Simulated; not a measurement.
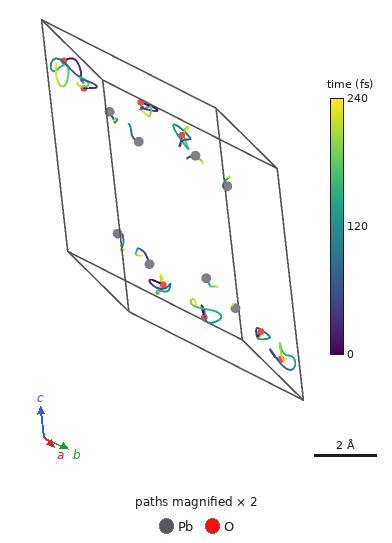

A Born-Oppenheimer molecular dynamics run of a 16-atom cell of PbO (set up in Pbcm), 240 fs long. Lines trace each atom's path, coloured by time; spheres stand at the starting positions. The excursions are magnified 2 times. Seen slightly off an axis in the simulation cell.

Computed with DFT PBEsol, scalar-relativistic, plane waves, PAW. Settings: plane-wave cutoff 420 eV; k-point mesh 2 × 2 × 2; Fermi-Dirac smearing 0.0689 eV; volume 1.02 times that of the reference cell; constant energy (NVE); velocities drawn for 800 K; time step 8 fs.

> What do the traces tell about the motion?

In the second half of the run the atoms are, in the root-mean-square, this far from where they began (common drift taken out): Pb 0.22 Å, O 0.21 Å. That is small against the typical shortest distance between atoms in the first frame, about 2.2 Å: the atoms vibrate about their sites and the arrangement holds. The total energy stays between 0 and 3.1 meV per atom of its start. A straight-line fit has a slope that amounts to +0.1 meV per atom over 240 fs (0.2 % of the mean kinetic energy), and the ripple about it is 5.7 % of the kinetic energy's fluctuation. That is tolerable for a short run, though not tight (an offset or drift over 2 % of the kinetic energy, or a ripple over 7 %). The time step of 8 fs is long for the fastest vibrations here (lightest element oxygen).

The PBEsol dynamics run behind this (16 atoms in its input) took 81 s on 4 threads (processor not recorded). Command: `dft run input.yaml --threads 4 --pin off --max-ram 5120MiB --backend cpu --events-out ev --progress --plain --runs-dir out`. The program was a development build.
